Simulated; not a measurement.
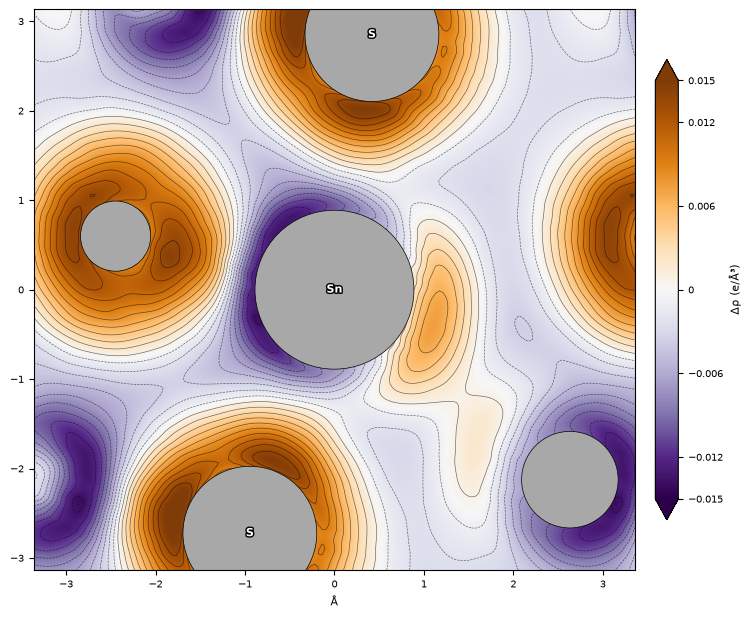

SnS. Difference of the valence pseudo-densities of two functionals at the same geometry, on the (101) plane of the calculation cell: one of PBEsol and r2SCAN less the other.

Both computed with an electronic-structure code (plane waves, PAW), on the same k-point mesh. Grey discs cover the atomic cores.

Which was subtracted from which, and what does the map show?

Answer. It is r2SCAN less PBEsol. Against PBEsol, r2SCAN gives less density around Sn (−0.006 e/Å³ on average at 1.0 Å from the nucleus) and more density around S (+0.012 e/Å³ on average at 0.9 Å from the nucleus).

Of two timed runs behind this, the shorter took 1.7 min of wall time and the longer 2.6 min, on one thread of Intel Xeon Platinum 8488C (Sapphire Rapids). Shared hosts; development build.
